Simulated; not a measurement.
TiN: geometry relaxation (part 2 of 2)

TiN (Fm-3m, 2 atoms in the cell); DFT PBEsol, scalar-relativistic, plane waves, PAW, PAW set soft_1, no spin polarisation; cutoff 520 eV, 18×18×18 k-mesh, Gaussian smearing of 0.1 eV. The structure derives from an entry of the Crystallography Open Database.

Geometry of the input (Å; fractional positions):
```
0.0000  2.1220  2.1220
2.1220  0.0000  2.1220
2.1220  2.1220  0.0000
Ti 0.0000  0.0000  0.0000
N  0.5000  0.5000  0.5000
```

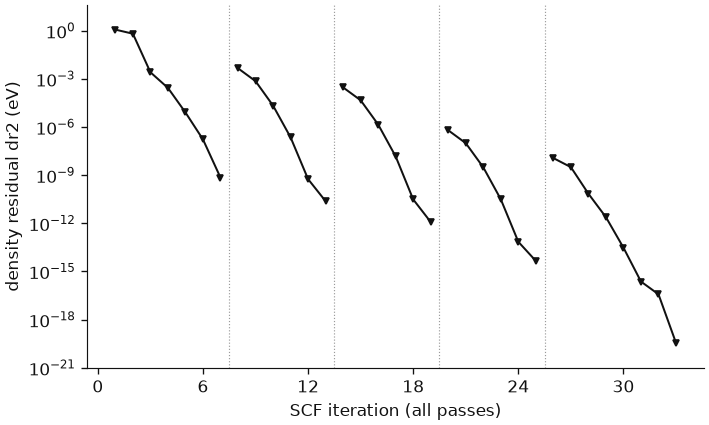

*Convergence of the self-consistent field: density residual dr2 against the SCF iteration. The dotted lines part the SCF passes of the relaxation: geometry steps, rejected trials and re-solves on a re-selected basis.*

The 5 passes take 6 to 8 iterations each, 33 in all.

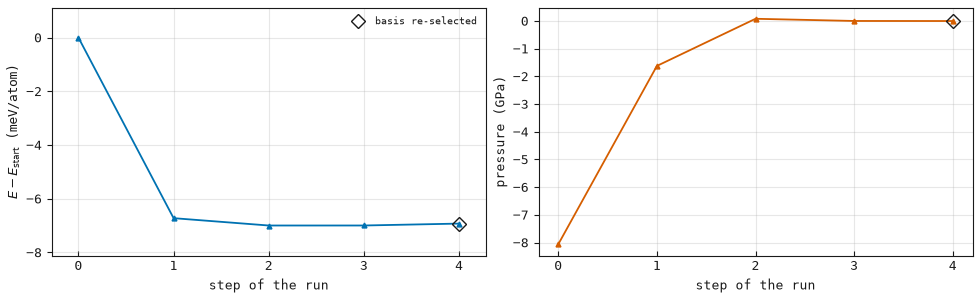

*Progress of the relaxation, step by step (the first geometry is step 0 here and step 1 in the log).*

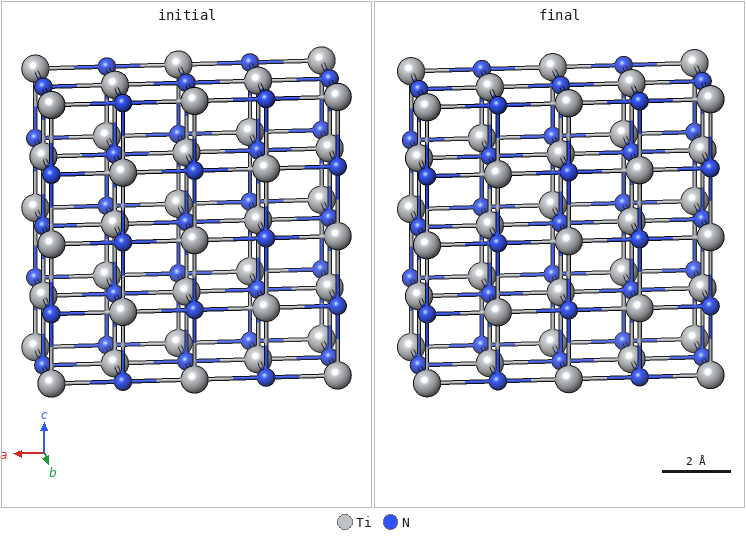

*Before (left) and after (right) the relaxation, at one scale (ball-and-stick view of the cell 4 times as large as that of the calculation, set on its symmetry axes, repeated 2 × 1 × 2, seen at an oblique angle).*

The energy falls by 7.0 meV per atom in 3 geometry steps. All forces vanish by symmetry, so only the cell relaxes. Pressure: −8.06 GPa at the start and 0.00 GPa at the end. No atom moves by more than 0.005 Å relative to the cell. The drawn cell changes as follows: a = b = c 4.244 → 4.204 Å (−0.9 %); the volume changes by −2.8 %. Among the contacts that change: Ti1–N2 2.122 → 2.102 Å. The space group stays Fm-3m (No. 225). A last SCF at the same geometry on a re-selected plane-wave basis shifts the energy by +0.1 meV per atom. (Atoms are counted from 1 in the order of the input.)

```
basis re-selected at this cell: Δ(F+E_penalty+E_count) = +1.426e-4 eV, ΔP = -0.002 GPa vs the last step (what re-selecting the basis moved, of the pressure what is left beyond the Pulay correction that the steps carried, after the strain that the cell walked since its last selection, with what the two solves' SCF thresholds leave and, on support functions, any second-order correction that the steps lacked; it is no measure of the basis error at this ecutwfc). This SCF's stress stands 2.81e-3 GPa from its target on what of the cell is left free (relax.cell.stress_tol is 5.00e-2 GPa) and its largest allowed force component is 6.41e-30 eV/Å (relax.f_tol is 5.00e-3 eV/Å): within both
SCF converged after 8 iterations
Free energy (F): -2856.232997 eV
Harris-Foulkes:  -2856.232997 eV  (|F-HF|=0.00e0)
Internal energy: -2856.228986 eV  (E = F + TS)
E sigma→0 (E₀):  -2856.230991 eV
Entropy (-TS):   -0.004011 eV (-2.005 meV/atom)
Fermi energy:    17.442565 eV
--- Per-component energies (eV) ---
  E_band       = -85.787072
  E_kinetic    = 411.541568
  E_local      = -816.209855  (includes V_loc(G=0)·N_el)
  E_nonlocal   = 96.322332
  E_hartree    = 318.973687
  E_xc         = -176.228864
  E_vxc        = -222.808088  (∫ρ·V_xc dr)
  E_paw        = -1139.799755  (= ΣΔE_a)
  E_vpaw       = -192.580332  (= ΣTr[D̂ρ^β])
  E_aug_tail   = -0.000072  (compensation charges beyond the density's cutoff)
  E_ewald      = -1550.995511
  E_core_change = 0.167483  (= ΣΔE_core)
  E_smearing   = -0.004011  (= −TS)
  E_closure    = -0.000000  (closes the sum)
  Σ components = -2856.232997   (vs F -2856.232997, Δ=0.00e0)
--- Forces (eV/Å), atoms counted from 1 ---
  atom   1  Ti    -0.00000000     0.00000000     0.00000000
  atom   2  N      0.00000000    -0.00000000    -0.00000000
  max |Σ_I F_I| component: 1.03e-29 eV/Å
--- Stress (GPa, compression-positive) ---
       -0.002807      -0.000000      -0.000000
       -0.000000      -0.002807      -0.000000
       -0.000000      -0.000000      -0.002807
  P = ⅓ Tr σ = -0.0028 GPa (-0.028 kbar)
--- Band table (eV; the first three rows and the last of 195) ---
  k-point 0: bands = ["-40.0890", "-16.1618", "-16.1618", "-16.1618", "0.2269", "15.3884", "15.3884", "15.3884", "16.7893", "16.7893", "16.7893", "18.0487", "18.0487"]
  k-point 1: bands = ["-40.0857", "-16.1852", "-16.1637", "-16.1637", "0.2911", "15.0056", "15.0998", "15.0998", "16.8908", "16.8908", "16.9970", "18.3420", "18.3420"]
  k-point 2: bands = ["-40.0760", "-16.2519", "-16.1691", "-16.1691", "0.4787", "14.1962", "14.5058", "14.5058", "17.1036", "17.1036", "17.3389", "19.0343", "19.0343"]
  k-point 194: bands = ["-39.9392", "-16.6139", "-16.5491", "-16.4174", "2.1538", "11.7544", "11.9806", "11.9988", "17.9865", "18.7941", "19.9813", "20.7532", "21.4964"]
--- Relaxed structure (4 steps of the walk, 4 accepted, 1 SCFs on fresh bases) ---
  F+E_penalty+E_count = -2856.23299673 eV   max|allowed force component| = 6.409e-30 eV/Å   (the final SCF, on the basis selected at the relaxed cell)
  cell:  # Å, volume = 18.5736 Å³
    - [1.2356277179771809e-33, 2.101949621618406, 2.101949621618406]
    - [2.101949621618406, -6.369215041119491e-34, 2.101949621618406]
    - [2.101949621618406, 2.101949621618406, -2.7132856075169017e-33]
  atoms:
    - { symbol: Ti, position: [-4.2543810623220156e-36, 1.89083602767833e-36, 3.7816720553872376e-36] }
    - { symbol: N, position: [0.5, 0.5, 0.5] }
```

**Trajectory as extended XYZ (Å, eV, eV/Å), 5 frames, from step=1 to step=5**
```
2
Lattice="0.0000 2.1220 2.1220 2.1220 0.0000 2.1220 2.1220 2.1220 0.0000" Properties=species:S:1:pos:R:3:forces:R:3 step=1 energy=-2856.21915 pressure_GPa=-8.06
Ti    0.0000    0.0000    0.0000    0.0000   0.0000   0.0000
N     2.1220    2.1220    2.1220    0.0000   0.0000   0.0000
2
Lattice="0.0000 2.1058 2.1058 2.1058 0.0000 2.1058 2.1058 2.1058 0.0000" Properties=species:S:1:pos:R:3:forces:R:3 step=2 energy=-2856.23259 pressure_GPa=-1.62
Ti    0.0000    0.0000    0.0000    0.0000   0.0000   0.0000
N     2.1058    2.1058    2.1058    0.0000   0.0000   0.0000
2
Lattice="0.0000 2.1018 2.1018 2.1018 0.0000 2.1018 2.1018 2.1018 0.0000" Properties=species:S:1:pos:R:3:forces:R:3 step=3 energy=-2856.23314 pressure_GPa=0.08
Ti    0.0000    0.0000    0.0000    0.0000   0.0000   0.0000
N     2.1018    2.1018    2.1018    0.0000   0.0000   0.0000
2
Lattice="0.0000 2.1019 2.1019 2.1019 0.0000 2.1019 2.1019 2.1019 0.0000" Properties=species:S:1:pos:R:3:forces:R:3 step=4 energy=-2856.23314 pressure_GPa=-0.00
Ti    0.0000    0.0000    0.0000    0.0000   0.0000   0.0000
N     2.1019    2.1019    2.1019    0.0000   0.0000   0.0000
2
Lattice="0.0000 2.1019 2.1019 2.1019 0.0000 2.1019 2.1019 2.1019 0.0000" Properties=species:S:1:pos:R:3:forces:R:3 step=5 energy=-2856.23300 pressure_GPa=-0.00
Ti    0.0000    0.0000    0.0000    0.0000   0.0000   0.0000
N     2.1019    2.1019    2.1019    0.0000   0.0000   0.0000
```

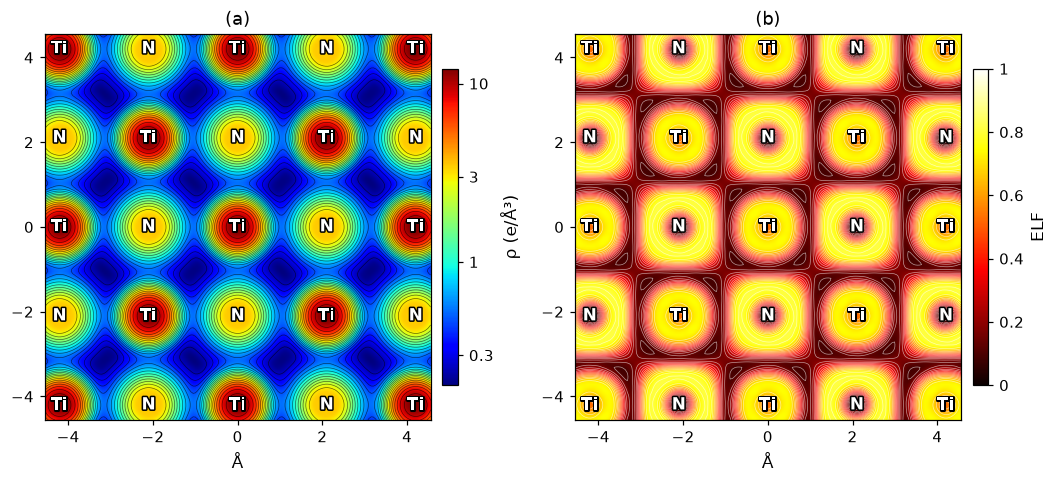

*(a) valence electron density; (b) ELF on the (001) plane of the conventional cell.*

Atoms in the plane: Ti and N. Ti–N (2.10 Å): ρ at the midpoint is about 0.53 e/Å³; the ELF is about 0.20 at the midpoint; no shared pair; the contact is polar. Away from the nuclei the density in this plane falls to 0.2 e/Å³ at its lowest. The strong features right at Ti lie inside the PAW spheres (semicore, d or f shells) and say nothing about bonding. The plotted fields are those of the smooth pseudo-waves, so they aren't physical inside the PAW spheres.

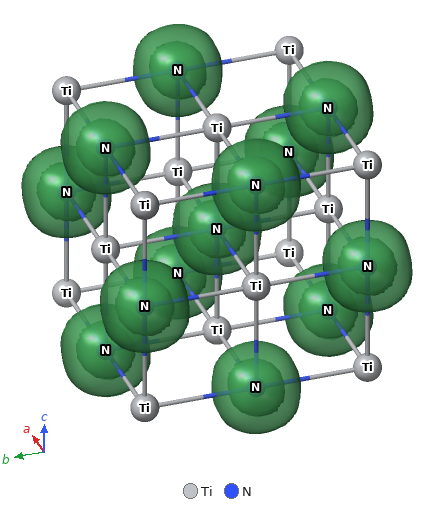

*Isosurface of the electron localisation function at 0.75 (green), seen at an oblique angle. Only the valence region is drawn (cores and ρ < 0.01 e/Å³ removed). Sticks mark near contacts. The outline is the cell set on symmetry axes.*

Profiles from the grid: Ti–N (2.10 Å): the ELF is about 0.20 at the midpoint; no shared pair; the contact is polar.

**Key numbers**

| quantity | value |
| --- | --- |
| outcome | converged |
| space group (tolerance 0.01 Å) | Fm-3m (225) |
| electrons treated | 17 |
| free energy | −2856.2330 eV |
| Fermi energy | 17.443 eV |
| gap on the k-point mesh | none (metallic) |
| pressure | 0.00 GPa |
| final volume | 18.57 Å³ |
| largest force (length of the vector) at the end | under 0.001 eV/Å |
| final cell | a = 2.973 Å, b = 2.973 Å, c = 2.973 Å, α = 60.00°, β = 60.00°, γ = 60.00° |
| wall time | 19 s (CPU time 36 s) |
| peak memory | 0.36 GiB |

**Notes**

The program warns: the PAW datasets were made with another functional. The cell holds an odd number of electrons but the run has no spin polarisation.

Hardware: 2 threads of Arm Neoverse N1. The host was shared, and the program was a development build.
